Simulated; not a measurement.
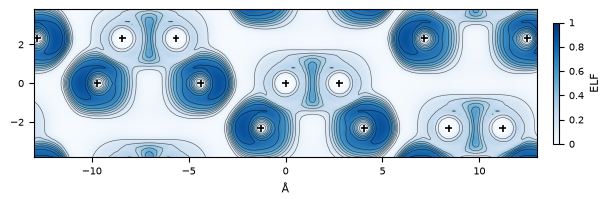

The electron localisation function on a plane through atoms (crosses mark nuclei in the plane).

Level of theory: DFT PBEsol, scalar-relativistic, plane waves, PAW.

Candidates:
A. Cu, a = 2.56 Å, b = 3.62 Å, c = 14.72 Å, α = 90.00°, β = 90.00°, γ = 90.00°. Space group Pmmn; not relaxed (largest force 0.7 eV/Å); computed pressure about −7 GPa in this cell; computed without spin polarisation.
B. InSe, a = 4.01 Å, b = 4.01 Å, c = 25.29 Å, α = 90.00°, β = 90.00°, γ = 120.00°. Space group R3m.

Q: Which system is this?

A: Candidate B: InSe on the (110) plane of the conventional cell, which holds In and Se. In–Se (2.64 Å): the ELF is about 0.50 at the midpoint. In–In (2.78 Å): the ELF reaches about 0.55 near the midpoint.

Time and hardware: of two timed runs behind this (PBEsol single point), the shorter took 22 s of wall time and the longer 65 s, on 2 threads of Intel Xeon 6975P-C (Granite Rapids). Shared hosts; development build.
